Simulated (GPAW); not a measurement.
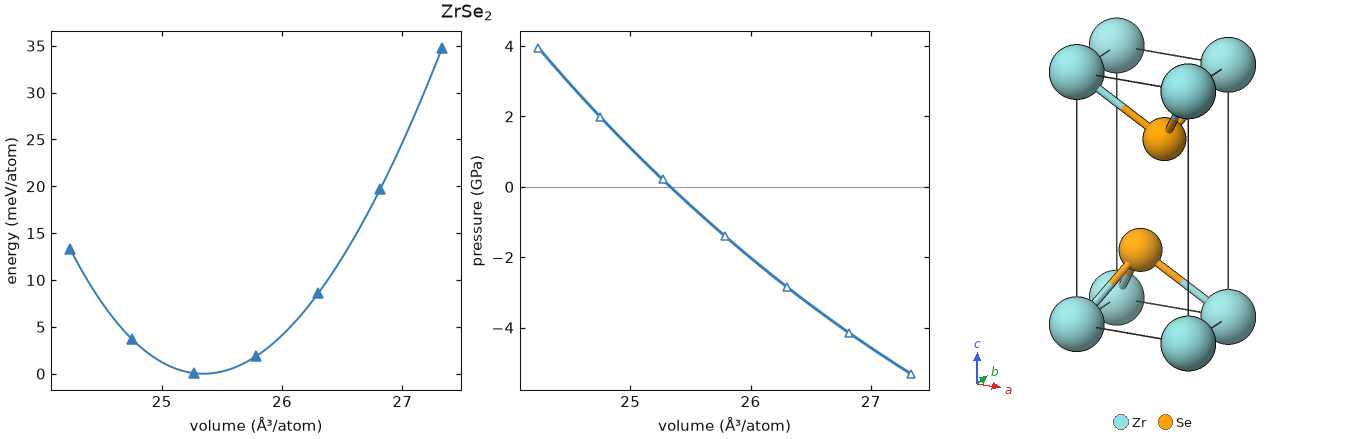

The plot gives the computed energy and pressure against volume for ZrSe₂, space group P-3m1 (No. 164). The conventional cell is drawn beside the plot.

The given structure:
```yaml
crystal:
  lattice:
    - [3.79800, 0.00000, 0.00000]
    - [-1.89900, 3.28916, 0.00000]
    - [0.00000, 0.00000, 6.19200]
  atoms:
    - { symbol: Zr, position: [0.00000, 0.00000, 0.00000] }
    - { symbol: Se, position: [0.66667, 0.33333, 0.75000] }
    - { symbol: Se, position: [0.33333, 0.66667, 0.25000] }
```

How it was computed, with GPAW 26.7.0: PAW DFT in plane waves, on a grid or in atomic orbitals, no spin polarisation; energies at scaled volumes of the given cell, shape and fractions fixed, counted from the fit's minimum, third-order Birch-Murnaghan fit. Level: PBEsol.

```
         setting                                                value
          k mesh                                                8×8×5
     occupations                                          Fermi–Dirac
  smearing width                                              0.05 eV
      potentials  PAW data sets made by gpaw setup for the functional
     wave cutoff                                               600 eV
program settings                                             basis pw
```

Question: Give the fitted equation-of-state parameters.

Answer: A third-order Birch–Murnaghan fit gives V0 = 25.35 Å³/atom, B0 = 81.6 GPa and B′ = 4.1.

Question: What does the pressure do across the range?

Answer: It falls from 3.95 GPa at volume 24.24 Å³/atom to −5.31 GPa at 27.33 Å³/atom, and changes sign near 25.34 Å³/atom.

Limits of the calculation: the atomic fractions, and in a volume scan the shape, are frozen while scaling, which makes layered, chain and framework solids too stiff.

The computed values:

```
volume (Å³/atom)  energy (meV/atom)  pressure (GPa)
           24.24              13.35            3.95
           24.75               3.69            1.98
           25.27               0.06            0.21
           25.78               1.86           -1.39
           26.30               8.56           -2.84
           26.82              19.68           -4.14
           27.33              34.78           -5.31
```

Time and hardware: the PBEsol equation of state behind this (3 atoms in its input) took 11 min (wall time) on one thread of Intel Xeon at 2.5 GHz (Skylake/Cascade Lake). The host was shared with other jobs.
